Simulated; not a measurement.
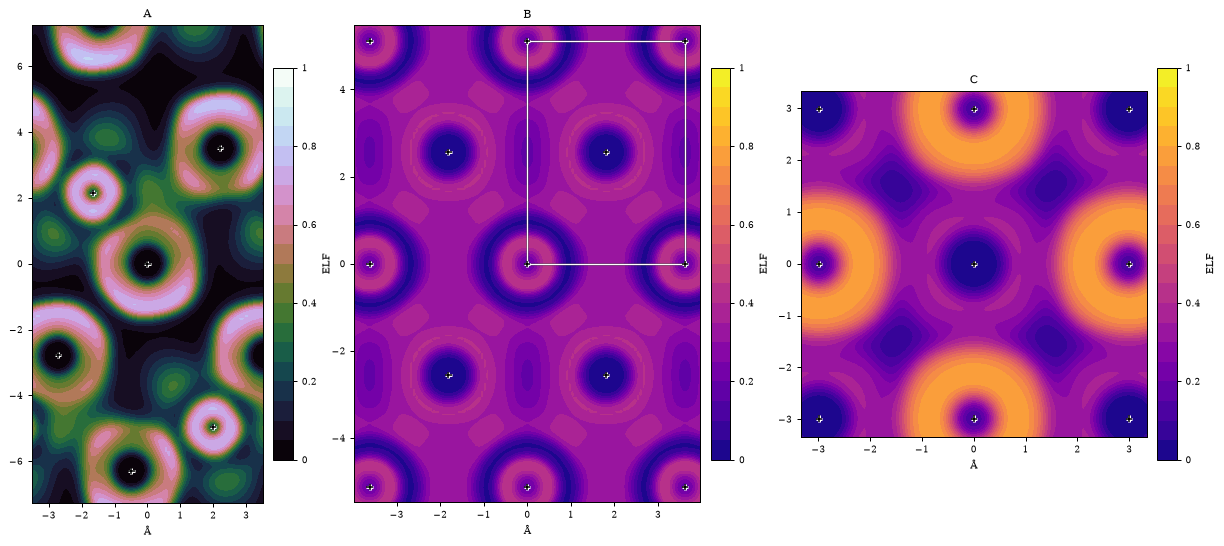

The ELF of 3 systems, each on a plane through atoms (crosses mark nuclei in the plane).

Level of theory: DFT PBE+D3(BJ), scalar-relativistic, plane waves, PAW.

System 1: MgTl, the (011̄) plane of the conventional cell. Space group Pm-3m; computed without spin polarisation.

System 2: SnSe, the (010) plane of the conventional cell. Space group Fm-3m.

System 3: Te₂Mo, the (010) plane of the conventional cell. Space group P2₁/m; computed without spin polarisation.

```xyz
12
Lattice="6.3300 0.0000 0.0000 0.0000 3.4690 0.0000 -0.9468 0.0000 13.8276" Properties=species:S:1:pos:R:3 pbc="T T T"
Te    3.1947    2.6018    4.8480
Te    2.1885    0.8672    8.9797
Te    3.6220    0.8672    1.4413
Te    1.7612    2.6018   12.3864
Te    0.4693    2.6018    2.0725
Te    4.9139    0.8672   11.7551
Te   -0.0276    0.8672    5.4673
Te    5.4108    2.6018    8.3603
Mo    1.5480    2.6018    7.0062
Mo    3.8352    0.8672    6.8214
Mo    1.1416    0.8672    0.1077
Mo    4.2416    2.6018   13.7199
```

> Which map belongs to which system?

Panel A is system 3, Te₂Mo: the plane holds Te and Mo. Te–Mo (2.71 Å): the ELF is about 0.45 at the midpoint. Panel B is system 1, MgTl: the plane holds Mg and Tl. Mg–Tl (3.14 Å): the ELF is about 0.35 at the midpoint. Panel C is system 2, SnSe: the plane holds Sn and Se. Sn–Se (2.99 Å): the ELF is about 0.40 at the midpoint.

Wall-clock times: PBE+D3(BJ) cell relaxation (2 runs, 2 atoms), 13 to 20 s each on one thread; PBE+D3(BJ) relaxation (12 atoms), 2.2 min on 8 threads. They ran on Arm Neoverse V1. Launch command of the longest: `dft run input.yaml --threads 8 --pin off --max-ram 22528MiB --backend cpu --events-out ev --progress --plain --runs-dir out`. The times give a sense of scale, and aren't a controlled comparison. The hosts were shared, and the program was a development build.
